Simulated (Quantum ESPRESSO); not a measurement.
Geometry relaxation of TiPd (part 1 of 3)

System: TiPd (P4/mmm, 2 atoms in the cell).
Method: Kohn-Sham DFT of a periodic cell, PBEsol, GBRV 1.5 PBEsol, no spin polarisation (Quantum ESPRESSO 7.5).

The structure derives from an entry of the Crystallography Open Database.

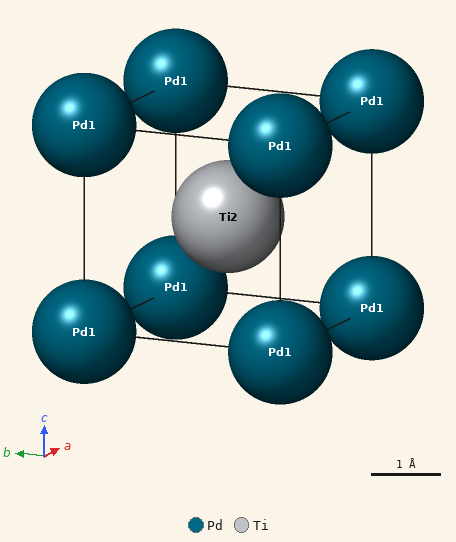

**Figure 1.** The structure as given in the input (spheres-only view of the cell of the calculation, seen at an oblique angle; atoms are numbered from 1 in the order of the input). An atom can appear more than once, as a periodic image.

### The input
```
&CONTROL
  calculation = 'relax'
  prefix = 'pwscf'
  outdir = './tmp'
  pseudo_dir = './pseudo'
  tprnfor = .true.
  tstress = .true.
  disk_io = 'low'
  nstep = 40
  forc_conv_thr = 0.0004
  etot_conv_thr = 1d-05
/
&SYSTEM
  ibrav = 0
  A = 3.18
  nat = 2
  ntyp = 2
  ecutwfc = 45
  ecutrho = 360
  nbnd = 21
  occupations = 'smearing'
  smearing = 'fd'
  degauss = 0.00367493
/
&ELECTRONS
  conv_thr = 4d-10
  electron_maxstep = 120
  mixing_beta = 0.5
/
&IONS
  ion_dynamics = 'bfgs'
/
ATOMIC_SPECIES
Pd   106.4200 pd_pbesol_v1.4.uspp.F.UPF
Ti    47.8670 ti_pbesol_v1.4.uspp.F.UPF
CELL_PARAMETERS alat
   1.0000000000    0.0000000000    0.0000000000
   0.0000000000    1.0000000000    0.0000000000
   0.0000000000    0.0000000000    0.9800000000
ATOMIC_POSITIONS alat
Pd     0.0000000000    0.0000000000    0.0000000000
Ti     0.5000000000    0.5000000000    0.4900000000
K_POINTS automatic
8 8 8 0 0 0
```

Hardware: 2 threads of Intel Xeon @ 2.50GHz (Skylake/Cascade Lake), 192 GiB of memory available, shared host.

Run as:
```bash
OMP_NUM_THREADS=1 mpirun -n 2 pw.x -nk 2 -in pw.in > pw.out
```

### What the program printed
```
This program is part of the open-source Quantum ESPRESSO suite
     for quantum simulation of materials; please cite
         "P. Giannozzi et al., J. Phys.:Condens. Matter 21 395502 (2009);
         "P. Giannozzi et al., J. Phys.:Condens. Matter 29 465901 (2017);
         "P. Giannozzi et al., J. Chem. Phys. 152 154105 (2020);
          URL
     in publications or presentations arising from this work. More details at

     Message from routine setup:
     using ibrav=0 with symmetry is DISCOURAGED, use correct ibrav instead

     K-points division:     npool     =       2
     Subspace diagonalization in iterative solution of the eigenvalue problem:
     a serial algorithm will be used

     G-vector sticks info
     --------------------
     sticks:   dense  smooth     PW     G-vecs:    dense   smooth      PW
     Sum        1041     517    177                24563     8653    1591

     Using Slab Decomposition

     bravais-lattice index     =            0
     lattice parameter (alat)  =       6.0093  a.u.
     unit-cell volume          =     212.6689 (a.u.)^3
     number of atoms/cell      =            2
     number of atomic types    =            2
     number of electrons       =        28.00
     number of Kohn-Sham states=           21
     kinetic-energy cutoff     =      45.0000  Ry
     charge density cutoff     =     360.0000  Ry
     scf convergence threshold =      4.0E-10
     mixing beta               =       0.5000
     number of iterations used =            8  plain     mixing
     energy convergence thresh.=      1.0E-05
     force convergence thresh. =      4.0E-04
     Exchange-correlation= SLA  PW   PSX  PSC
                           (   1   4  10   8   0   0   0)
     nstep                     =           40

     celldm(1)=   6.009329  celldm(2)=   0.000000  celldm(3)=   0.000000
     celldm(4)=   0.000000  celldm(5)=   0.000000  celldm(6)=   0.000000

     crystal axes: (cart. coord. in units of alat)
               a(1) = (   1.000000   0.000000   0.000000 )
               a(2) = (   0.000000   1.000000   0.000000 )
               a(3) = (   0.000000   0.000000   0.980000 )

     reciprocal axes: (cart. coord. in units 2 pi/alat)
               b(1) = (  1.000000  0.000000  0.000000 )
               b(2) = (  0.000000  1.000000  0.000000 )
               b(3) = (  0.000000  0.000000  1.020408 )

     PseudoPot. # 1 for Pd read from file:
     pd_pbesol_v1.4.uspp.F.UPF
     Pseudo is Ultrasoft + core correction, Zval = 16.0
     Generated by new atomic code, or converted to UPF format
     Using radial grid of  887 points,  6 beta functions with:
                l(1) =   0
                l(2) =   0
                l(3) =   1
                l(4) =   1
                l(5) =   2
                l(6) =   2
     Q(r) pseudized with  8 coefficients,  rinner =    1.130   1.130   1.130
                                                       1.130   1.130

     PseudoPot. # 2 for Ti read from file:
     ti_pbesol_v1.4.uspp.F.UPF
     Pseudo is Ultrasoft + core correction, Zval = 12.0
     Generated by new atomic code, or converted to UPF format
     Using radial grid of  851 points,  6 beta functions with:
                l(1) =   0
                l(2) =   0
                l(3) =   1
                l(4) =   1
                l(5) =   2
                l(6) =   2
     Q(r) pseudized with  6 coefficients,  rinner =    1.000   1.000   1.000
                                                       1.000   1.000

     atomic species   valence    mass     pseudopotential
     Pd               16.00   106.42000     Pd( 1.00)
     Ti               12.00    47.86700     Ti( 1.00)

     16 Sym. Ops., with inversion, found

   Cartesian axes

     site n.     atom                  positions (alat units)
         1        Pd     tau(   1) = (   0.0000000   0.0000000   0.0000000  )
         2        Ti     tau(   2) = (   0.5000000   0.5000000   0.4900000  )

     number of k points=    75  Fermi-Dirac smearing, width (Ry)=  0.0037
                       cart. coord. in units 2pi/alat
        k(    1) = (   0.0000000   0.0000000   0.0000000), wk =   0.0039062
        k(    2) = (   0.0000000   0.0000000   0.1275510), wk =   0.0078125
        k(    3) = (   0.0000000   0.0000000   0.2551020), wk =   0.0078125
        k(    4) = (   0.0000000   0.0000000   0.3826531), wk =   0.0078125
        k(    5) = (   0.0000000   0.0000000  -0.5102041), wk =   0.0039062
        k(    6) = (   0.0000000   0.1250000   0.0000000), wk =   0.0156250
        k(    7) = (   0.0000000   0.1250000   0.1275510), wk =   0.0312500
        k(    8) = (   0.0000000   0.1250000   0.2551020), wk =   0.0312500
        k(    9) = (   0.0000000   0.1250000   0.3826531), wk =   0.0312500
        k(   10) = (   0.0000000   0.1250000  -0.5102041), wk =   0.0156250
        k(   11) = (   0.0000000   0.2500000   0.0000000), wk =   0.0156250
        k(   12) = (   0.0000000   0.2500000   0.1275510), wk =   0.0312500
        k(   13) = (   0.0000000   0.2500000   0.2551020), wk =   0.0312500
        k(   14) = (   0.0000000   0.2500000   0.3826531), wk =   0.0312500
        k(   15) = (   0.0000000   0.2500000  -0.5102041), wk =   0.0156250
        k(   16) = (   0.0000000   0.3750000   0.0000000), wk =   0.0156250
        k(   17) = (   0.0000000   0.3750000   0.1275510), wk =   0.0312500
        k(   18) = (   0.0000000   0.3750000   0.2551020), wk =   0.0312500
        k(   19) = (   0.0000000   0.3750000   0.3826531), wk =   0.0312500
        k(   20) = (   0.0000000   0.3750000  -0.5102041), wk =   0.0156250
        k(   21) = (   0.0000000  -0.5000000   0.0000000), wk =   0.0078125
        k(   22) = (   0.0000000  -0.5000000   0.1275510), wk =   0.0156250
        k(   23) = (   0.0000000  -0.5000000   0.2551020), wk =   0.0156250
        k(   24) = (   0.0000000  -0.5000000   0.3826531), wk =   0.0156250
        k(   25) = (   0.0000000  -0.5000000  -0.5102041), wk =   0.0078125
        k(   26) = (   0.1250000   0.1250000   0.0000000), wk =   0.0156250
        k(   27) = (   0.1250000   0.1250000   0.1275510), wk =   0.0312500
        k(   28) = (   0.1250000   0.1250000   0.2551020), wk =   0.0312500
        k(   29) = (   0.1250000   0.1250000   0.3826531), wk =   0.0312500
        k(   30) = (   0.1250000   0.1250000  -0.5102041), wk =   0.0156250
        k(   31) = (   0.1250000   0.2500000   0.0000000), wk =   0.0312500
        k(   32) = (   0.1250000   0.2500000   0.1275510), wk =   0.0625000
        k(   33) = (   0.1250000   0.2500000   0.2551020), wk =   0.0625000
        k(   34) = (   0.1250000   0.2500000   0.3826531), wk =   0.0625000
        k(   35) = (   0.1250000   0.2500000  -0.5102041), wk =   0.0312500
        k(   36) = (   0.1250000   0.3750000   0.0000000), wk =   0.0312500
        k(   37) = (   0.1250000   0.3750000   0.1275510), wk =   0.0625000
        k(   38) = (   0.1250000   0.3750000   0.2551020), wk =   0.0625000
        k(   39) = (   0.1250000   0.3750000   0.3826531), wk =   0.0625000
        k(   40) = (   0.1250000   0.3750000  -0.5102041), wk =   0.0312500
        k(   41) = (   0.1250000  -0.5000000   0.0000000), wk =   0.0156250
        k(   42) = (   0.1250000  -0.5000000   0.1275510), wk =   0.0312500
        k(   43) = (   0.1250000  -0.5000000   0.2551020), wk =   0.0312500
        k(   44) = (   0.1250000  -0.5000000   0.3826531), wk =   0.0312500
        k(   45) = (   0.1250000  -0.5000000  -0.5102041), wk =   0.0156250
        k(   46) = (   0.2500000   0.2500000   0.0000000), wk =   0.0156250
        k(   47) = (   0.2500000   0.2500000   0.1275510), wk =   0.0312500
        k(   48) = (   0.2500000   0.2500000   0.2551020), wk =   0.0312500
        k(   49) = (   0.2500000   0.2500000   0.3826531), wk =   0.0312500
        k(   50) = (   0.2500000   0.2500000  -0.5102041), wk =   0.0156250
        k(   51) = (   0.2500000   0.3750000   0.0000000), wk =   0.0312500
        k(   52) = (   0.2500000   0.3750000   0.1275510), wk =   0.0625000
        k(   53) = (   0.2500000   0.3750000   0.2551020), wk =   0.0625000
        k(   54) = (   0.2500000   0.3750000   0.3826531), wk =   0.0625000
        k(   55) = (   0.2500000   0.3750000  -0.5102041), wk =   0.0312500
        k(   56) = (   0.2500000  -0.5000000   0.0000000), wk =   0.0156250
        k(   57) = (   0.2500000  -0.5000000   0.1275510), wk =   0.0312500
        k(   58) = (   0.2500000  -0.5000000   0.2551020), wk =   0.0312500
        k(   59) = (   0.2500000  -0.5000000   0.3826531), wk =   0.0312500
        k(   60) = (   0.2500000  -0.5000000  -0.5102041), wk =   0.0156250
        k(   61) = (   0.3750000   0.3750000   0.0000000), wk =   0.0156250
        k(   62) = (   0.3750000   0.3750000   0.1275510), wk =   0.0312500
        k(   63) = (   0.3750000   0.3750000   0.2551020), wk =   0.0312500
        k(   64) = (   0.3750000   0.3750000   0.3826531), wk =   0.0312500
        k(   65) = (   0.3750000   0.3750000  -0.5102041), wk =   0.0156250
        k(   66) = (   0.3750000  -0.5000000   0.0000000), wk =   0.0156250
        k(   67) = (   0.3750000  -0.5000000   0.1275510), wk =   0.0312500
        k(   68) = (   0.3750000  -0.5000000   0.2551020), wk =   0.0312500
        k(   69) = (   0.3750000  -0.5000000   0.3826531), wk =   0.0312500
        k(   70) = (   0.3750000  -0.5000000  -0.5102041), wk =   0.0156250
        k(   71) = (  -0.5000000  -0.5000000   0.0000000), wk =   0.0039062
        k(   72) = (  -0.5000000  -0.5000000   0.1275510), wk =   0.0078125
        k(   73) = (  -0.5000000  -0.5000000   0.2551020), wk =   0.0078125
        k(   74) = (  -0.5000000  -0.5000000   0.3826531), wk =   0.0078125
        k(   75) = (  -0.5000000  -0.5000000  -0.5102041), wk =   0.0039062

     Dense  grid:    24563 G-vectors     FFT dimensions: (  40,  40,  36)

     Smooth grid:     8653 G-vectors     FFT dimensions: (  25,  25,  25)

     Check: negative core charge=   -0.000008

     Initial potential from superposition of free atoms

     starting charge      26.5000, renormalised to      28.0000

     negative rho (up, down):  7.760E-02 0.000E+00
     Starting wfcs are   22 randomized atomic wfcs

     Self-consistent Calculation

     iteration #  1     ecut=    45.00 Ry     beta= 0.50
     Davidson diagonalization with overlap
     ethr =  1.00E-02,  avg # of iterations =  3.0

     negative rho (up, down):  7.083E-02 0.000E+00

     total energy              =    -302.15414121 Ry
     estimated scf accuracy    <      26.01678609 Ry

     iteration #  2     ecut=    45.00 Ry     beta= 0.50
     Davidson diagonalization with overlap
     ethr =  1.00E-02,  avg # of iterations =  3.2

     negative rho (up, down):  7.584E-02 0.000E+00

     total energy              =    -318.69584690 Ry
     estimated scf accuracy    <      26.68270705 Ry

     iteration #  3     ecut=    45.00 Ry     beta= 0.50
     Davidson diagonalization with overlap
     ethr =  1.00E-02,  avg # of iterations =  2.9

     negative rho (up, down):  7.779E-02 0.000E+00

     total energy              =    -317.86153193 Ry
     estimated scf accuracy    <       6.90566742 Ry

     iteration #  4     ecut=    45.00 Ry     beta= 0.50
     Davidson diagonalization with overlap
     ethr =  1.00E-02,  avg # of iterations =  2.7

     negative rho (up, down):  7.813E-02 0.000E+00

     total energy              =    -317.08113445 Ry
     estimated scf accuracy    <       1.70204274 Ry

     iteration #  5     ecut=    45.00 Ry     beta= 0.50
     Davidson diagonalization with overlap
     ethr =  6.08E-03,  avg # of iterations =  3.3

     negative rho (up, down):  7.750E-02 0.000E+00

     total energy              =    -313.77576532 Ry
     estimated scf accuracy    <      36.21250037 Ry

     iteration #  6     ecut=    45.00 Ry     beta= 0.50
     Davidson diagonalization with overlap
     ethr =  6.08E-03,  avg # of iterations =  2.2

     negative rho (up, down):  7.760E-02 0.000E+00

     total energy              =    -317.83901955 Ry
     estimated scf accuracy    <       0.90217626 Ry

     iteration #  7     ecut=    45.00 Ry     beta= 0.50
     Davidson diagonalization with overlap
     ethr =  3.22E-03,  avg # of iterations =  1.1

     negative rho (up, down):  7.742E-02 0.000E+00

     total energy              =    -317.87900845 Ry
     estimated scf accuracy    <       0.16562634 Ry

     iteration #  8     ecut=    45.00 Ry     beta= 0.50
     Davidson diagonalization with overlap
     ethr =  5.92E-04,  avg # of iterations =  1.3

     negative rho (up, down):  7.716E-02 0.000E+00

     total energy              =    -317.86353600 Ry
     estimated scf accuracy    <       0.14756612 Ry

     iteration #  9     ecut=    45.00 Ry     beta= 0.50
     Davidson diagonalization with overlap
     ethr =  5.27E-04,  avg # of iterations =  1.1

     negative rho (up, down):  7.714E-02 0.000E+00

     total energy              =    -317.86384794 Ry
     estimated scf accuracy    <       0.06414342 Ry

     iteration # 10     ecut=    45.00 Ry     beta= 0.50
     Davidson diagonalization with overlap
     ethr =  2.29E-04,  avg # of iterations =  1.1

     negative rho (up, down):  7.704E-02 0.000E+00

     total energy              =    -317.85652676 Ry
     estimated scf accuracy    <       0.05151364 Ry

     iteration # 11     ecut=    45.00 Ry     beta= 0.50
     Davidson diagonalization with overlap
     ethr =  1.84E-04,  avg # of iterations =  1.2

     negative rho (up, down):  7.692E-02 0.000E+00

     total energy              =    -317.85489734 Ry
     estimated scf accuracy    <       0.01210607 Ry

     iteration # 12     ecut=    45.00 Ry     beta= 0.50
     Davidson diagonalization with overlap
     ethr =  4.32E-05,  avg # of iterations =  2.0

     negative rho (up, down):  7.694E-02 0.000E+00

     total energy              =    -317.85654592 Ry
     estimated scf accuracy    <       0.00023124 Ry

     iteration # 13     ecut=    45.00 Ry     beta= 0.50
     Davidson diagonalization with overlap
     ethr =  8.26E-07,  avg # of iterations =  2.3

     negative rho (up, down):  7.696E-02 0.000E+00

     total energy              =    -317.85671690 Ry
     estimated scf accuracy    <       0.00014131 Ry

     iteration # 14     ecut=    45.00 Ry     beta= 0.50
     Davidson diagonalization with overlap
     ethr =  5.05E-07,  avg # of iterations =  1.9

     negative rho (up, down):  7.691E-02 0.000E+00

     total energy              =    -317.85646616 Ry
     estimated scf accuracy    <       0.00117132 Ry

     iteration # 15     ecut=    45.00 Ry     beta= 0.50
     Davidson diagonalization with overlap
     ethr =  5.05E-07,  avg # of iterations =  2.3

     negative rho (up, down):  7.691E-02 0.000E+00

     total energy              =    -317.85661792 Ry
     estimated scf accuracy    <       0.00000705 Ry

     iteration # 16     ecut=    45.00 Ry     beta= 0.50
     Davidson diagonalization with overlap
     ethr =  2.52E-08,  avg # of iterations =  1.4

     negative rho (up, down):  7.691E-02 0.000E+00

     total energy              =    -317.85661850 Ry
     estimated scf accuracy    <       0.00000867 Ry

     iteration # 17     ecut=    45.00 Ry     beta= 0.50
     Davidson diagonalization with overlap
     ethr =  2.52E-08,  avg # of iterations =  1.0

     negative rho (up, down):  7.691E-02 0.000E+00

     total energy              =    -317.85661663 Ry
     estimated scf accuracy    <       0.00001286 Ry

     iteration # 18     ecut=    45.00 Ry     beta= 0.50
     Davidson diagonalization with overlap
     ethr =  2.52E-08,  avg # of iterations =  1.0

     negative rho (up, down):  7.691E-02 0.000E+00

     total energy              =    -317.85661700 Ry
     estimated scf accuracy    <       0.00000198 Ry

     iteration # 19     ecut=    45.00 Ry     beta= 0.50
     Davidson diagonalization with overlap
     ethr =  7.09E-09,  avg # of iterations =  1.0

     negative rho (up, down):  7.691E-02 0.000E+00

     total energy              =    -317.85661695 Ry
     estimated scf accuracy    <       0.00000083 Ry

     iteration # 20     ecut=    45.00 Ry     beta= 0.50
     Davidson diagonalization with overlap
     ethr =  2.95E-09,  avg # of iterations =  1.0

     negative rho (up, down):  7.691E-02 0.000E+00

     total energy              =    -317.85661683 Ry
     estimated scf accuracy    <       0.00000040 Ry

     iteration # 21     ecut=    45.00 Ry     beta= 0.50
     Davidson diagonalization with overlap
     ethr =  1.43E-09,  avg # of iterations =  1.7

     negative rho (up, down):  7.691E-02 0.000E+00

     total energy              =    -317.85661689 Ry
     estimated scf accuracy    <          4.3E-10 Ry

     iteration # 22     ecut=    45.00 Ry     beta= 0.50
     Davidson diagonalization with overlap
     ethr =  1.53E-12,  avg # of iterations =  3.2

     negative rho (up, down):  7.691E-02 0.000E+00

     total energy              =    -317.85661689 Ry
     estimated scf accuracy    <          9.1E-10 Ry

     iteration # 23     ecut=    45.00 Ry     beta= 0.50
     Davidson diagonalization with overlap
     ethr =  1.53E-12,  avg # of iterations =  2.6

     negative rho (up, down):  7.691E-02 0.000E+00

     End of self-consistent calculation

          k = 0.0000 0.0000 0.0000 (  1061 PWs)   bands (ev):

   -40.5450 -34.1202 -34.1174 -34.1174 -16.8057 -16.8057 -16.7829   9.2866
    11.4961  11.5005  13.5982  13.6951  13.6951  17.1118  17.2540  18.9103
    18.9128  18.9128  24.5899  24.5899  25.2047

          k = 0.0000 0.0000 0.1276 (  1093 PWs)   bands (ev):

   -40.5427 -34.1276 -34.1167 -34.1167 -16.8124 -16.8042 -16.8042   9.5806
    11.6068  11.6744  13.6339  13.6339  13.6555  17.0825  17.1918  18.5280
    18.5280  18.8202  23.9520  25.3350  25.3350

          k = 0.0000 0.0000 0.2551 (  1089 PWs)   bands (ev):

   -40.5373 -34.1452 -34.1148 -34.1148 -16.8830 -16.8005 -16.8005  10.3889
    11.9057  12.1336  13.4916  13.4916  13.8020  16.6364  17.2985  17.8053
    17.8053  18.5950  21.7421  27.1254  27.1254

          k = 0.0000 0.0000 0.3827 (  1096 PWs)   bands (ev):

   -40.5319 -34.1627 -34.1129 -34.1129 -16.9530 -16.7968 -16.7968  11.3917
    12.2701  12.7575  13.3561  13.3561  13.9626  16.1238  16.9353  17.2402
    17.2402  18.3565  20.1990  29.4109  29.4109

          k = 0.0000 0.0000-0.5102 (  1092 PWs)   bands (ev):

   -40.5296 -34.1700 -34.1121 -34.1121 -16.9817 -16.7953 -16.7953  11.8572
    12.4517  13.2372  13.3020  13.3020  14.0341  15.8806  16.3436  17.0346
    17.0346  18.2529  19.8314  31.4842  31.9199

          k = 0.0000 0.1250 0.0000 (  1079 PWs)   bands (ev):

   -40.5433 -34.1230 -34.1196 -34.1168 -16.8304 -16.8047 -16.7818   9.5678
    11.6029  11.6586  13.5568  13.6518  13.7460  16.9670  17.2769  18.5357
    18.5792  18.8303  23.4152  25.3100  25.8890

          k = 0.0000 0.1250 0.1276 (  1081 PWs)   bands (ev):

   -40.5410 -34.1272 -34.1222 -34.1160 -16.8288 -16.8103 -16.8030   9.8485
    11.7276  11.8081  13.4912  13.5765  13.7666  17.0314  17.1868  18.1758
    18.2015  18.8978  23.9411  24.6953  25.9128

          k = 0.0000 0.1250 0.2551 (  1092 PWs)   bands (ev):
```

Time and hardware: the PBEsol relaxation behind this (2 atoms in its input) took 29 s of wall time on 2 MPI ranks of Intel Xeon Platinum 8259CL (Skylake/Cascade Lake). The machine was shared with other jobs.
